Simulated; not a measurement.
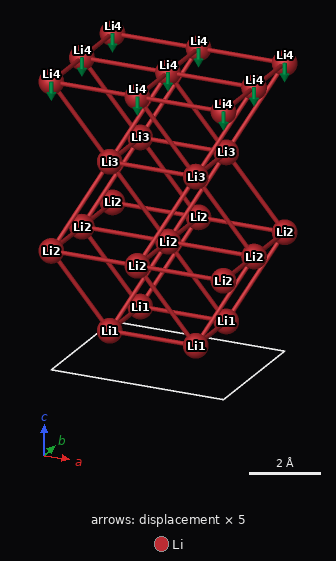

A constrained relaxation of a slab of composition Li (cut from the Im-3m phase). The starting structure is drawn; green arrows show the displacements, 5 times their true length.

Style: ball-and-stick. Shown: the 2 × 2 repeat of the cell, outlined in the plane, without the vacuum, slightly off an axis.

Case: clean slab, lower half held. The slab is the (1 1 0) face of Li. 2 atoms are held fixed.

Method: DFT r2SCAN, scalar-relativistic, plane waves, PAW. (plane-wave cutoff 500 eV; k-point mesh 10 × 10 × 1; occupations gaussian; smearing width 0.1 eV; no spin polarisation; dipole correction; atoms relaxed in a fixed cell; force threshold 0.03 eV/Å; at most 70 steps)

> Describe the change and its energy.

Li4 moves most: 0.11 Å along the normal (−c). The cell stays as it was. Near-neighbour distances that change, for instance: Li3–Li4 3.011 → 2.933 Å, Li2–Li3 3.011 → 2.998 Å. Among the angles between lasting bonds that change: Li3–Li4–Li3 70.5° → 72.7°. The energy falls by 4.0 meV per cell of the calculation in 1 geometry step. Largest force component left free by the constraints: 0.07 eV/Å at the start, 0.008 eV/Å at the end. Cost: 31 s on 1 thread of Intel(R) Xeon(R) Platinum 8488C (Sapphire Rapids), with other jobs on the host, peak memory 0.53 GiB.
